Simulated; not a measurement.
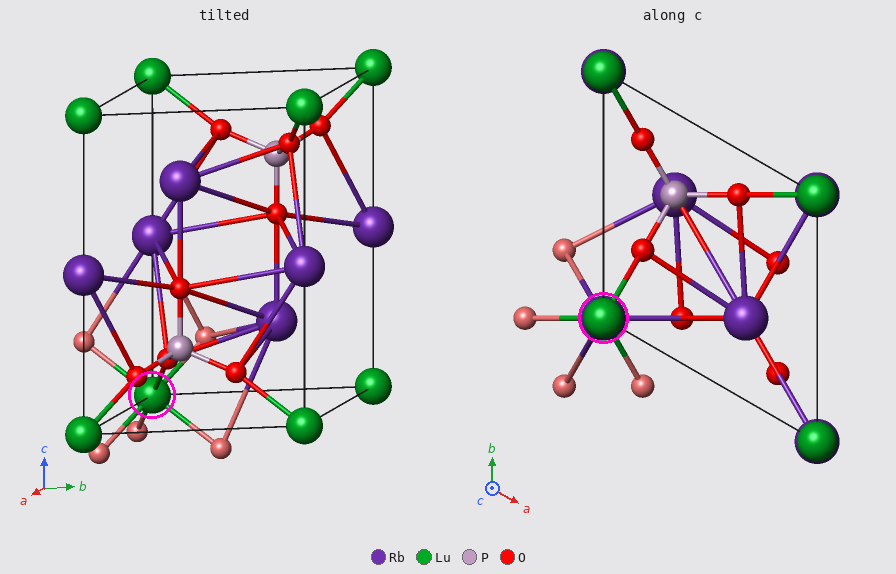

Ball-and-stick drawing of the structure, looking slightly off an axis and along the c axis. The frame is the conventional unit cell; atoms at its boundary are shown with their periodic copies. The neighbours of the ringed atom that lie outside the box are added in fainter colours.

Question: Which compound is drawn?

Answer: Rb3LuP2O8. The cell holds 3 Rb, 1 Lu, 2 P, 8 O, counting shared atoms by their share.

Question: What element is marked by the ring, and how is it coordinated?

Answer: It is the only lutetium atom in the cell, bonded to six O in an octahedral arrangement.

Question: What kind of lattice is this?

Answer: Primitive hexagonal lattice; the crystal system is trigonal.

Question: Name the space group.

Answer: P-3m1 (No. 164).

Question: Describe the coordination of P.

Answer: Each P has four O in a tetrahedral arrangement.

Origin of the cell: a structure listed in the Materials Project. Earlier steps of the study may have refined or changed the cell and positions. It went into a calculation with the program.

Time and hardware: the run behind this (14 atoms in its input) took 24 s on one thread of Intel Xeon 6975P-C (Granite Rapids), with a peak memory of 1.2 GiB. The host was shared, so the time is rough. The program was a development build.
